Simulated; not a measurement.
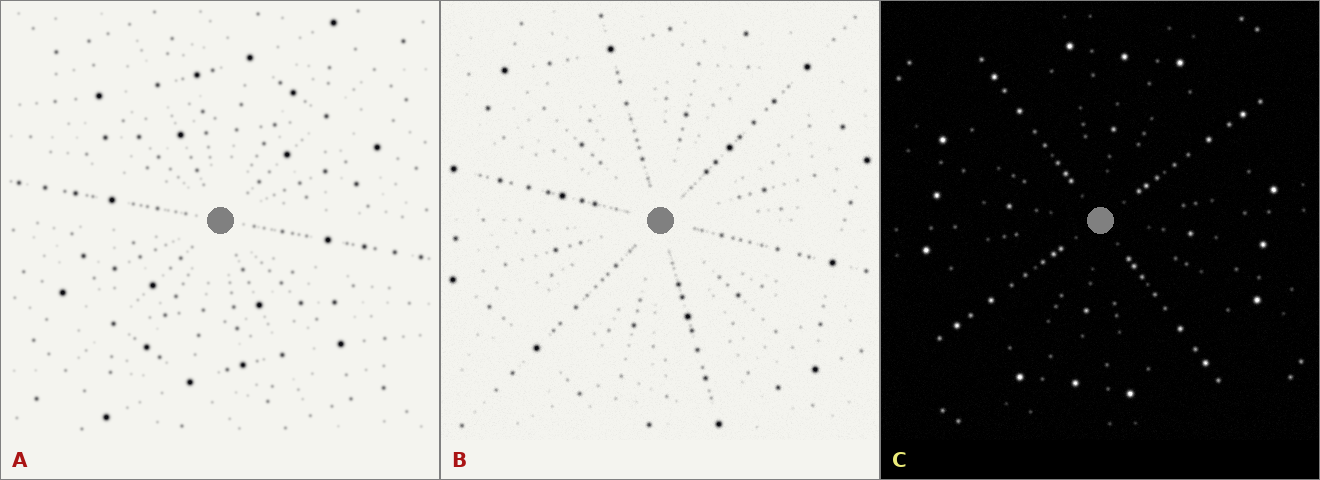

Simulated back-reflection Laue patterns (white X-rays, 0.45 to 2.2 Å, flat plate covering ±45° about the beam, kinematic intensities, seen from the source). Crystal: Co₃O₄, space group Fd-3m (No. 227), a = 8.110 Å. Structure: the input geometry of an electronic-structure calculation (not necessarily at equilibrium).

```
atom  site  symmetry       x       y       z
  Co    8a      -43m  0.2500  0.7500  0.7500
  Co   16d      .-3m  0.1250  0.1250  0.6250
   O   32e       .3m  0.3879  0.8879  0.8879
```

The directions [001], [110], [111] point towards the source, in some order. Which is which?

Answer. A: [110], symmetry 2mm (a twofold axis with two mirror lines). B: [111], symmetry 3m (a threefold axis with three mirror lines). C: [001], symmetry 4mm (a fourfold axis with mirror lines). The Laue class is m-3m.

The run behind this (14 atoms in its input) took 11 s of wall time on 2 threads of Arm Neoverse V1, with a peak memory of 0.53 GiB. The host was shared, so the time is rough. The program was a development build.
